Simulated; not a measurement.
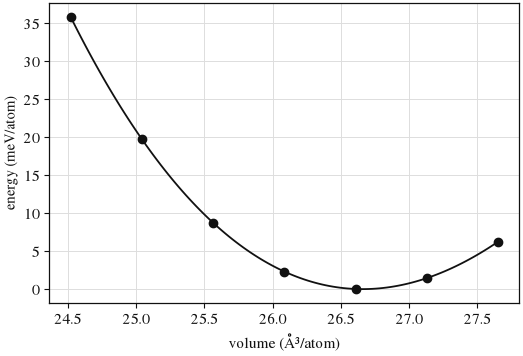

Plotted: energy against volume for PbS, space group Fm-3m (No. 225).

Structure:
```
CELL_PARAMETERS angstrom
0.00000 2.96575 2.96575
2.96575 0.00000 2.96575
2.96575 2.96575 0.00000
ATOMIC_POSITIONS crystal
Pb 0.00000 0.00000 0.00000
S 0.50000 0.50000 0.50000
```

Method: all-electron LAPW DFT, no spin polarisation; energies at scaled volumes of the given cell, shape and fractions fixed, counted from the fit's minimum, third-order Birch-Murnaghan fit. Level: r2SCAN.

| setting | value |
| --- | --- |
| k mesh | 8×8×8 |
| occupations | Fermi–Dirac |
| smearing width | 0.05 eV |
| potentials | all electron LAPW, scalar relativistic |
| program settings | basis error eV/atom 0.001 |

This calculation gives: equilibrium volume 26.66 Å³/atom and bulk modulus 57.8 GPa.

Now Pb is replaced by Ca on all its sites, which gives CaS in the same structure. What happens?

The equilibrium volume falls from 26.66 to 23.10 Å³/atom (−13 %) and the bulk modulus rises from 57.8 to 61.3 GPa (+6.1 %).

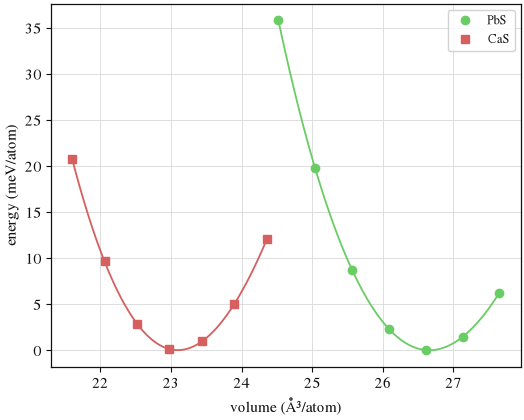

The two results together.

For PbS, limits of the calculation: spin-orbit coupling left out, heavy elements.

V0 and the bulk modulus come from third-order Birch–Murnaghan fits.

Cost: of two timed runs behind this (r2SCAN equation of state; inputs of 2 atoms), the shorter took 40 s of wall time and the longer 66 s, on one thread of AMD EPYC 7R43 (Zen 3) or Intel Xeon Platinum 8488C (Sapphire Rapids). The hosts were shared, so the times are rough. The program was a development build.
